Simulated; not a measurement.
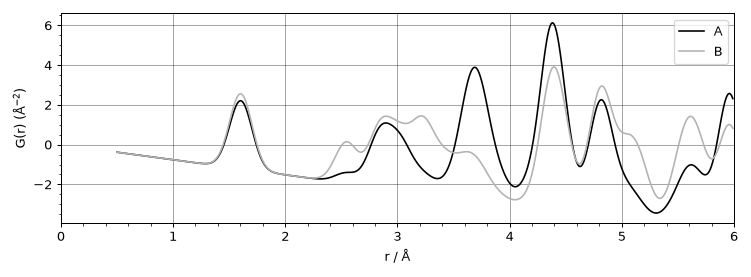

Two calculated pair distribution functions of the same structure of KBrO₃, one with X-ray weights (atomic numbers) and one with neutron weights (tabulated coherent scattering lengths, natural isotope mix where the element has one), both with peak width σ = 0.10 Å. Basis of the simulation: a calculation's input based on an entry of the Crystallography Open Database (the cell may be rescaled by a few per cent).

```
CELL_PARAMETERS angstrom
5.95571 0.00000 0.00000
-2.97785 5.15779 0.00000
0.00000 0.00000 8.08774
ATOMIC_POSITIONS crystal
K 0.00000 0.00000 0.00000
Br 0.33333 0.66667 0.14967
O 0.47600 0.52400 0.06800
O 0.47600 0.95200 0.06800
O 0.04800 0.52400 0.06800
K 0.66667 0.33333 0.33333
Br 0.00000 0.00000 0.48300
O 0.14267 0.85733 0.40133
O 0.14267 0.28533 0.40133
O 0.71467 0.85733 0.40133
K 0.33333 0.66667 0.66667
Br 0.66667 0.33333 0.81633
O 0.80933 0.19067 0.73467
O 0.80933 0.61867 0.73467
O 0.38133 0.19067 0.73467
```

Q: Which curve is the neutron PDF?

A: Curve B is the neutron PDF and A the X-ray PDF. The weight that changes most is that of O–O (first at 2.55 Å): 0.09 for X-rays, 0.39 for neutrons.

Q: Give the weight with which each partial g(r) enters the total (Faber–Ziman weights, summing to 1).

A:
```
 pair  X-ray  neutron
  K–K   0.06     0.02
 K–Br   0.22     0.06
  K–O   0.15     0.16
Br–Br   0.20     0.06
 Br–O   0.28     0.30
  O–O   0.09     0.39
```

Scattering lengths used: K 3.67 fm, Br 6.79 fm, O 5.80 fm.
